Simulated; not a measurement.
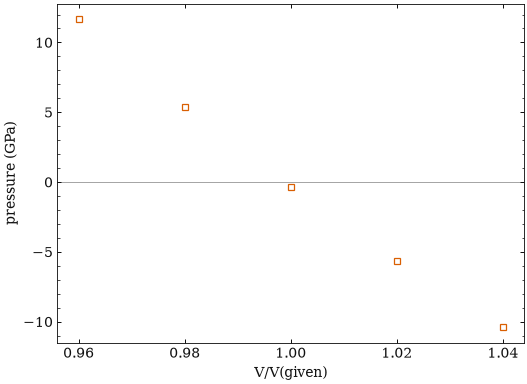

Pressure against V/V(given) for C, space group C2/m (No. 12).

V(given) is 9.15 Å³/atom.

The pressure falls from 11.7 GPa at V/V(given) 0.96 to −10.4 GPa at 1.04, and changes sign near 1.00. The volume at zero pressure from a fit of the pressures is 9.14 Å³/atom. The bulk modulus from that fit is 276 GPa.

Calculation: periodic Kohn-Sham DFT of a crystal at fixed atoms, scaled to the stated factor times the given cell; pressure positive in compression. Level: r2SCAN.

method all-electron LAPW; relativity scalar; k mesh 16×16×9; occupations Fermi–Dirac; smearing width 0.03 eV; basis error target 0.25 (meV/atom); nucleus Gaussian.

Cell as given: a = 2.456 Å, b = 2.456 Å, c = 3.765 Å, α = 108.50°, β = 108.50°, γ = 60.00°; 2 atoms.

Note: the atomic fractions, and in a volume scan the shape, are frozen while scaling, which makes layered, chain and framework solids too stiff.

Cost: 5 timed runs behind this (inputs of 2 atoms) took 50 to 61 s of wall time each (median 51 s), on one thread (processor not recorded). The program was a development build.
